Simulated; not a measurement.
# Run report: W, geometry relaxation (part 1 of 2)

System: W (slab, 12 atoms in the cell).
Method: DFT PBE+D3(BJ), scalar-relativistic, plane waves, PAW, no spin polarisation.

The structure derives from an entry of the Crystallography Open Database. The input holds or restrains some coordinates. It belongs to a series of runs on one base structure; here: clean slab, lower planes held.

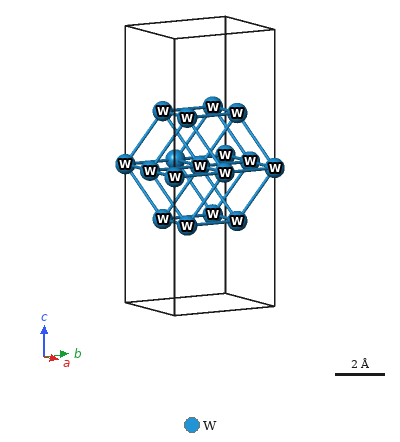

Fig. 1: The input geometry (ball-and-stick view of the cell of the calculation, with the vacuum cut short, seen slightly off an axis). An atom can appear more than once, as a periodic image. Near neighbours in the periodic cell (some may lie outside the picture): W has 6 W at 2.74 Å; W has 8 W at 2.74 Å.

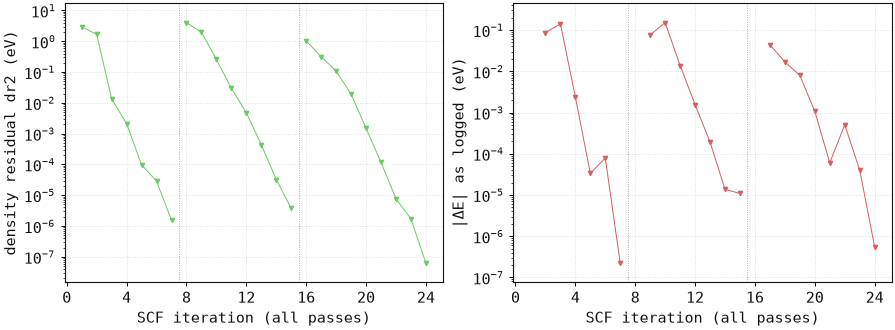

Fig. 2: Convergence of the self-consistent field: density residual dr2 and size of the energy change against the SCF iteration. The dotted lines part the SCF passes of the relaxation: geometry steps, rejected trials and re-solves on a re-selected basis. The passes take 7, 8 and 9 iterations.

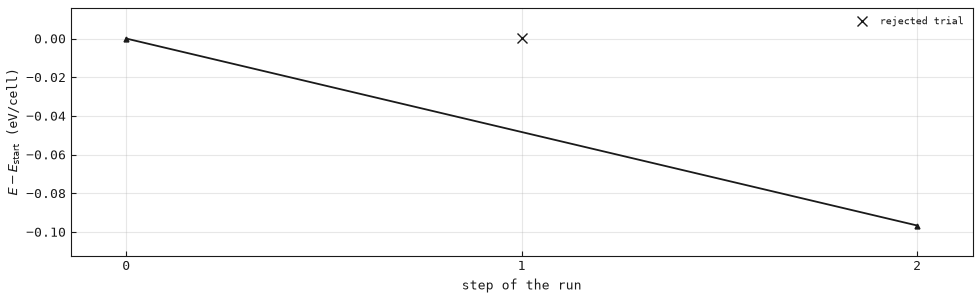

Fig. 3: Progress of the restrained relaxation, step by step (the first geometry is step 0 here and step 1 in the log).

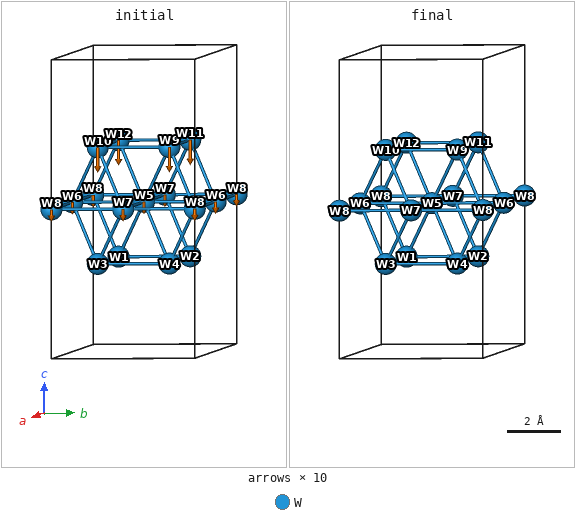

Fig. 4: Before (left) and after (right) the restrained relaxation, at one scale (ball-and-stick view of the cell of the calculation, with the vacuum cut short, seen slightly off an axis). The orange arrows give the displacements, magnified 10 times. The largest moves, 0.098 Å, are those of W9, W10, W11 and W12. The cell stays as it was. Among the contacts that change: W1–W5 2.736 → 2.697 Å. Over 2 geometry steps the energy falls by 96.7 meV per cell of the calculation. The largest force component goes from 0.47 to 0.015 eV/Å. The line search rejected the trial step at point 1 (counted from 0) and went back. (Atoms are counted from 1 in the order of the input.)

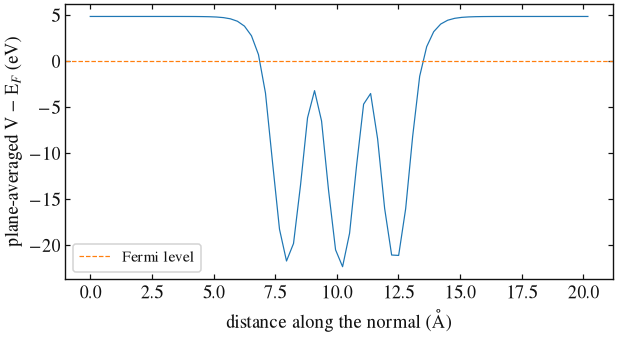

Fig. 5: Plane average of the electrostatic potential energy of an electron across the cell, from the Fermi level. The vacuum level lies 4.83 eV above the Fermi level.

These pictures come from the run below.

Input file:
```yaml
crystal:
  lattice:
    - [5.4721979736, 0.0, 0.0]
    - [-1.8240659912, 5.1592377269, 0.0]
    - [0.0, 0.0, 20.4680309356]
  atoms:
    - { symbol: W, position: [0.25, 0.25, 0.3908534253] }
    - { symbol: W, position: [0.25, 0.75, 0.3908534253] }
    - { symbol: W, position: [0.75, 0.25, 0.3908534253] }
    - { symbol: W, position: [0.75, 0.75, 0.3908534253] }
    - { symbol: W, position: [0.5, 0.5, 0.5] }
    - { symbol: W, position: [0.5, 0.0, 0.5] }
    - { symbol: W, position: [0.0, 0.5, 0.5] }
    - { symbol: W, position: [0.0, 0.0, 0.5] }
    - { symbol: W, position: [0.75, 0.75, 0.6091465747] }
    - { symbol: W, position: [0.75, 0.25, 0.6091465747] }
    - { symbol: W, position: [0.25, 0.75, 0.6091465747] }
    - { symbol: W, position: [0.25, 0.25, 0.6091465747] }
basis:
  ecutwfc: 420
kpoints:
  mp_grid: { grid: [4, 4, 1] }
hamiltonian:
  xc: pbe
  dispersion: d3bj
scf:
  occupations: { method: gaussian, width: 0.1 }
output:
  forces: true
  eigenvalues: true
relax:
  adjacent_minimum: "off"
  f_tol: 0.03
  max_steps: 70
  constraints: [{ sites: [0, 1, 2, 3] }]
efield:
  axis: 3
  dipole_correction: true
  ramp_width: 0.04
```

Run as:
```bash
dft run input.yaml --threads 4 --pin off --max-ram 10240MiB --backend cpu --events-out ev --progress --plain --runs-dir out
```

Output:
```
Engine: dft, x86_64-unknown-linux-gnu
Pseudopotentials: kind: paw
Pseudopotential: W, paw, valence charge 14, recommended cutoff 420 eV (normal), W.paw
Functional definition: PBE
  parameter kappa = 0.804
  parameter beta = 0.06672455060314922
  exchange = pbe_x(kappa = kappa, mu = beta*pi^2/3)
  correlation = pbe_c(beta = beta)
Crystal: 12 atoms, lattice volume = 577.861 Å³
Basis set: ecut = 420 eV, 11269 PW (Γ), exchange–correlation on 80×80×288 points (8 copies of the dense FFT grid, shifted against one another)
Bands: 101, of which v1, the nominal top of the filled ones, is band 84 counted from 1 (83 counted from 0)
Symmetry: 16 space group operations
k-points: 7 of 16
Non-local potential: W, projectors of the file, l = 0: 3, l = 1: 2, l = 2: 2, l = 3: 1
PAW form: soft (Blöchl's): semilocal exchange-correlation on the pseudo side does not see the compensation charge
PAW one-centre angular grid: W, 590 points (default); XC on 64 Gauss nodes
Initial density: superposition of atomic densities (neutral atoms: chi_scale 0, normalization atom), corrected by the library's trained network
Initial wavefunctions: pseudopotential atomic-orbital guess
Functional: x = pbe(κ = 0.804, μ = 0.2195149727645171), c = pbe(β = 0.06672455060314922)
SCF iter   1: F=—  HF=-124611.546817 eV  |F-HF|=—  |Δ(HF+E_count)|=         —  Δρ=9.39e-3  dr2=2.97e0  ethr=1.77e-3  p=0.000 e·Å  D=6.42e-14 V/Å  ΔV_dip=-0.00 eV  dr2_dipole=6.95e-8  V_vac-E_F(+/−)=5.17/5.17 eV  ⟨swp⟩=9.3  Hψ=3571  notcnv=0
efield: sawtooth ramp at fractional position 0.9800 (placed from the atoms, in the widest stretch of the axis that holds none; the zero of the levels goes with the place), width 0.0400; the density the first Hamiltonian is built on has a dipole p = 0.000 e·Å; the dipole correction subtracts the counter field D = 6.42e-14 V/Å, which shifts the + side's vacuum level by -0.00 eV against the − side's; the planar-averaged density in the ramp window peaks in size at 1.6e-5 e/Å³
preconditioner: auto → LDOS  [metal: Δε(μ)=0.053 eV  Ē_g=4.359 eV  σ=0.100 eV  W_gap=0.27  n_scr=102 (ndim 8)  ℏωp=13.1 eV  f_vac=0.577  D(μ)=12.05/eV (n_scr^D=66)  β→1.0]
SCF iter   2: F=—  HF=-124611.460152 eV  |F-HF|=—  |Δ(HF+E_count)|=   8.67e-2  Δρ=7.72e-3  dr2=1.67e0  ethr=1.77e-3  p=-0.000 e·Å  D=-1.37e-7 V/Å  ΔV_dip=0.00 eV  dr2_dipole=5.07e-9  V_vac-E_F(+/−)=4.88/4.88 eV  ⟨swp⟩=3.1  Hψ=1107  notcnv=0  defer=58
SCF iter   3: F=—  HF=-124611.318490 eV  |F-HF|=—  |Δ(HF+E_count)|=   1.42e-1  Δρ=9.26e-4  dr2=1.35e-2  ethr=9.91e-4  p=0.000 e·Å  D=9.28e-9 V/Å  ΔV_dip=-0.00 eV  dr2_dipole=4.94e-9  V_vac-E_F(+/−)=4.92/4.92 eV  ⟨swp⟩=2.1  Hψ=931  notcnv=0  defer=58
SCF iter   4: F=—  HF=-124611.320872 eV  |F-HF|=—  |Δ(HF+E_count)|=   2.38e-3  Δρ=3.32e-4  dr2=2.10e-3  ethr=8.04e-6  p=-0.000 e·Å  D=-1.64e-7 V/Å  ΔV_dip=0.00 eV  dr2_dipole=2.14e-9  V_vac-E_F(+/−)=4.89/4.89 eV  ⟨swp⟩=2.9  Hψ=1222  notcnv=0  defer=42
SCF iter   5: F=—  HF=-124611.320839 eV  |F-HF|=—  |Δ(HF+E_count)|=   3.33e-5  Δρ=1.29e-4  dr2=9.71e-5  ethr=1.25e-6  p=-0.000 e·Å  D=-4.00e-8 V/Å  ΔV_dip=0.00 eV  dr2_dipole=8.40e-10  V_vac-E_F(+/−)=4.87/4.87 eV  ⟨swp⟩=2.0  Hψ=907  notcnv=0  defer=42
SCF iter   6: F=—  HF=-124611.320919 eV  |F-HF|=—  |Δ(HF+E_count)|=   7.94e-5  Δρ=4.94e-5  dr2=2.86e-5  ethr=1.34e-8  p=0.000 e·Å  D=1.10e-7 V/Å  ΔV_dip=-0.00 eV  dr2_dipole=1.22e-10  V_vac-E_F(+/−)=4.86/4.86 eV  ⟨swp⟩=19.0  Hψ=4035  notcnv=0
SCF iter   7: F=-124611.320920 eV  HF=-124611.320919 eV  |F-HF|=1.53e-6  |Δ(HF+E_count)|=   2.21e-7  Δρ=1.34e-5  dr2=1.54e-6  ethr=1.34e-8  p=0.000 e·Å  D=3.15e-8 V/Å  ΔV_dip=-0.00 eV  dr2_dipole=2.72e-11  V_vac-E_F(+/−)=4.86/4.86 eV  ⟨swp⟩=7.1  Hψ=2658  notcnv=0
SCF 1 converged in 7 iterations: F = -124611.320920 eV  dr2 = 1.54e-6
  greatest PAW one-centre occupation: 1.000 electrons in one spin orbital (limit 2), on the W atom at site 11 (counted from 0), in its partial waves of l = 0
relax step   1: F+E_penalty+E_count = -124611.32092027 eV  Δ(F+E_penalty+E_count) = +0.000e0 eV  max|allowed force component| = 4.689e-1 eV/Å  Δτ_max = 0.0000 Å  (7 SCF iters, dr2 threshold 2.25e-5 eV, accepted)
Initial density: handed on by an earlier stage of this run
Initial wavefunctions: those handed on with the density
iter 1 solved again at ethr=2.40e-3 eV; its pass at ethr=3.10e-3 eV (dr2=4.03e0 eV) is discarded
SCF iter   1: F=—  HF=-124611.563820 eV  |F-HF|=—  |Δ(HF+E_count)|=         —  Δρ=1.29e-2  dr2=4.05e0  ethr=2.40e-3  p=0.000 e·Å  D=3.37e-6 V/Å  ΔV_dip=-0.00 eV  dr2_dipole=7.86e-1  V_vac-E_F(+/−)=4.90/4.90 eV  ⟨swp⟩=1.1  Hψ=2764  notcnv=0  defer=22
efield: sawtooth ramp at fractional position 0.9800 (handed on by an earlier solve), width 0.0400; the density the first Hamiltonian is built on has a dipole p = 0.000 e·Å; the dipole correction subtracts the counter field D = 3.37e-6 V/Å, which shifts the + side's vacuum level by -0.00 eV against the − side's; the planar-averaged density in the ramp window peaks in size at 4.8e-6 e/Å³
preconditioner: auto → LDOS  [metal: Δε(μ)=0.023 eV  Ē_g=4.513 eV  σ=0.100 eV  W_gap=0.13  n_scr=102 (ndim 8)  ℏωp=13.1 eV  f_vac=0.588  D(μ)=11.22/eV (n_scr^D=66)  β→1.0]
SCF iter   2: F=—  HF=-124611.487608 eV  |F-HF|=—  |Δ(HF+E_count)|=   7.62e-2  Δρ=7.98e-3  dr2=1.96e0  ethr=2.40e-3  p=0.037 e·Å  D=1.15e-2 V/Å  ΔV_dip=-0.24 eV  dr2_dipole=7.42e-3  V_vac-E_F(+/−)=4.60/4.83 eV  ⟨swp⟩=3.0  Hψ=1030  notcnv=0  defer=22
SCF iter   3: F=—  HF=-124611.335586 eV  |F-HF|=—  |Δ(HF+E_count)|=   1.52e-1  Δρ=2.60e-3  dr2=2.57e-1  ethr=1.17e-3  p=0.011 e·Å  D=3.41e-3 V/Å  ΔV_dip=-0.07 eV  dr2_dipole=4.98e-2  V_vac-E_F(+/−)=4.77/4.84 eV  ⟨swp⟩=2.4  Hψ=1104  notcnv=0  defer=62
SCF iter   4: F=—  HF=-124611.321741 eV  |F-HF|=—  |Δ(HF+E_count)|=   1.38e-2  Δρ=8.32e-4  dr2=2.98e-2  ethr=1.53e-4  p=0.011 e·Å  D=3.36e-3 V/Å  ΔV_dip=-0.07 eV  dr2_dipole=6.81e-3  V_vac-E_F(+/−)=4.78/4.85 eV  ⟨swp⟩=2.1  Hψ=914  notcnv=0  defer=62
SCF iter   5: F=—  HF=-124611.320186 eV  |F-HF|=—  |Δ(HF+E_count)|=   1.56e-3  Δρ=4.00e-4  dr2=4.78e-3  ethr=1.78e-5  p=0.008 e·Å  D=2.41e-3 V/Å  ΔV_dip=-0.05 eV  dr2_dipole=1.36e-3  V_vac-E_F(+/−)=4.78/4.83 eV  ⟨swp⟩=3.0  Hψ=981  notcnv=0  defer=62
SCF iter   6: F=—  HF=-124611.320378 eV  |F-HF|=—  |Δ(HF+E_count)|=   1.92e-4  Δρ=1.34e-4  dr2=4.36e-4  ethr=2.85e-6  p=0.007 e·Å  D=2.18e-3 V/Å  ΔV_dip=-0.04 eV  dr2_dipole=9.35e-5  V_vac-E_F(+/−)=4.79/4.84 eV  ⟨swp⟩=2.1  Hψ=986  notcnv=0  defer=62
SCF iter   7: F=—  HF=-124611.320392 eV  |F-HF|=—  |Δ(HF+E_count)|=   1.37e-5  Δρ=5.25e-5  dr2=3.23e-5  ethr=2.59e-7  p=0.006 e·Å  D=1.89e-3 V/Å  ΔV_dip=-0.04 eV  dr2_dipole=1.98e-6  V_vac-E_F(+/−)=4.79/4.83 eV  ⟨swp⟩=2.1  Hψ=1073  notcnv=0  defer=62
SCF iter   8: F=-124611.320404 eV  HF=-124611.320403 eV  |F-HF|=1.20e-6  |Δ(HF+E_count)|=   1.09e-5  Δρ=2.15e-5  dr2=3.75e-6  ethr=8.18e-9  p=0.006 e·Å  D=1.82e-3 V/Å  ΔV_dip=-0.04 eV  dr2_dipole=7.22e-9  V_vac-E_F(+/−)=4.80/4.83 eV  ⟨swp⟩=16.9  Hψ=3691  notcnv=0
SCF 2 converged in 8 iterations: F = -124611.320404 eV  dr2 = 3.75e-6
  greatest PAW one-centre occupation: 1.000 electrons in one spin orbital (limit 2), on the W atom at site 3 (counted from 0), in its partial waves of l = 0
relax step   2: F+E_penalty+E_count = -124611.32040389 eV  Δ(F+E_penalty+E_count) = +5.164e-4 eV  max|allowed force component| = 6.229e-1 eV/Å  Δτ_max = 0.1956 Å  (8 SCF iters, dr2 threshold 1.37e-5 eV, rejected (line search))
iter 1 solved again at ethr=5.64e-4 eV; its pass at ethr=3.10e-3 eV (dr2=9.47e-1 eV) is discarded
```

Run time: a run of the PBE+D3(BJ) relaxation behind this (12 atoms in its input) took 21 s of wall time on 4 threads of Intel Xeon Platinum 8488C (Sapphire Rapids), with a peak memory of 1.5 GiB. The host was shared, and the program was a development build.
